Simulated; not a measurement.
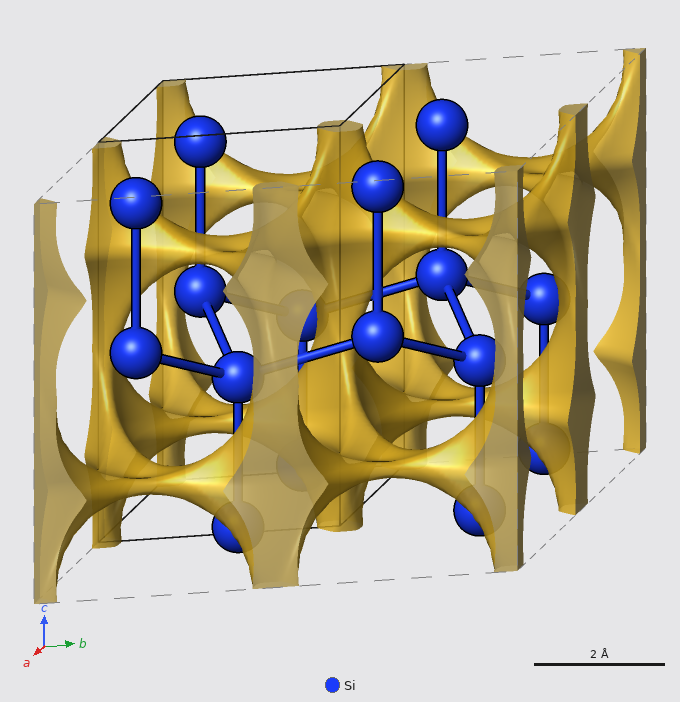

The yellow surface encloses the points that the centre of a probe sphere of radius 0.75 Å can occupy in Si (P6_3/mmc, No. 194), computed on a grid of about 0.11 Å (2×2×1 cells shown, view slightly off an axis; pale faces close the region where the box cuts it).

The atoms' radii are touching radii (half the shortest distance): Si 1.18 Å.

Origin of the cell: coordinates from a relaxation with DFT PBE, scalar-relativistic, plane waves, PAW.

```cif
data_structure
_symmetry_space_group_name_H-M 'P6_3/mmc'
_symmetry_Int_Tables_number 194
_cell_length_a 3.8513
_cell_length_b 3.8513
_cell_length_c 6.3650
_cell_angle_alpha 90.000
_cell_angle_beta 90.000
_cell_angle_gamma 120.000
_cell_volume 81.76
loop_
_atom_site_label
_atom_site_type_symbol
_atom_site_symmetry_multiplicity
_atom_site_Wyckoff_symbol
_atom_site_fract_x
_atom_site_fract_y
_atom_site_fract_z
_atom_site_occupancy
Si1 Si 4 f 0.33333 0.66667 0.06293 1
```

Question: Is the space open to the probe made of pockets or channels?

Answer: Where they connect, they form a three-dimensional network.

Question: What share of the cell can the probe's centre reach?

Answer: About 10 % of the volume (8.3 Å³ of 81.8 Å³).

Question: Give the largest included and the largest free sphere.

Answer: The largest sphere that fits anywhere has a diameter of 2.68 Å; the largest that can travel through the crystal, about 2.1 Å.

Question: How does the connectivity change as the probe shrinks?

Answer: Below a radius of about 1.04 Å the space forms one-dimensional channels along [001]. Below a radius of about 0.88 Å the space forms a three-dimensional network. These are grid estimates, good to about 0.05 Å.

A run of the PBE cell relaxation behind this (4 atoms in its input) took 12 s of wall time on one thread of Intel Xeon 6975P-C (Granite Rapids), with a peak memory of 0.4 GiB. Launch command: `dft run input.yaml --threads 1 --pin off --max-ram 2560MiB --backend cpu --events-out ev --progress --plain --runs-dir out`. The host was shared with other jobs. The program was a development build.
